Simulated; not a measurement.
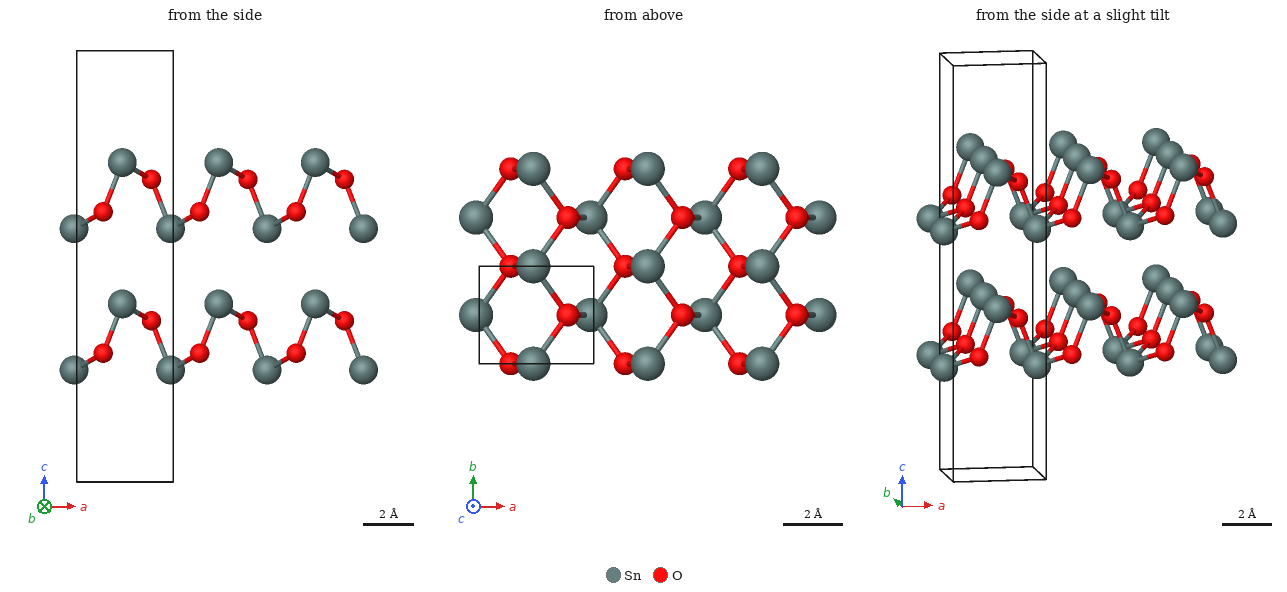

A ball-and-stick picture of a periodic slab, seen from the side, from above and from the side at a slight tilt. The surface normal points up in side views; the box is the simulation cell. 3×2 cells are drawn in the plane, with atoms at the edges repeated.

The cell holds 4 Sn, 4 O.

Question: Are the two faces alike, and what ends them?

Answer: The top face ends in Sn, the bottom face in Sn. The two faces are alike.

Question: How far does the slab extend along the normal?

Answer: About 8 Å from the lowest to the highest atom, with about 9 Å of vacuum to the next image.

Question: Give the sequence of planes from the top.

Answer: Eight planes: Sn / O / O / Sn / Sn / O / O / Sn.

Provenance: a structure listed in the Materials Project. The crystal was then opened or pressed together across a cut. It went into a calculation with the program.

Run time: the PBEsol single point behind this (8 atoms in its input) took 34 s (wall time) on 2 threads of Intel Xeon at 2.5 GHz (Skylake/Cascade Lake), with a peak memory of 0.64 GiB. The host was shared with other jobs. The program was a development build.
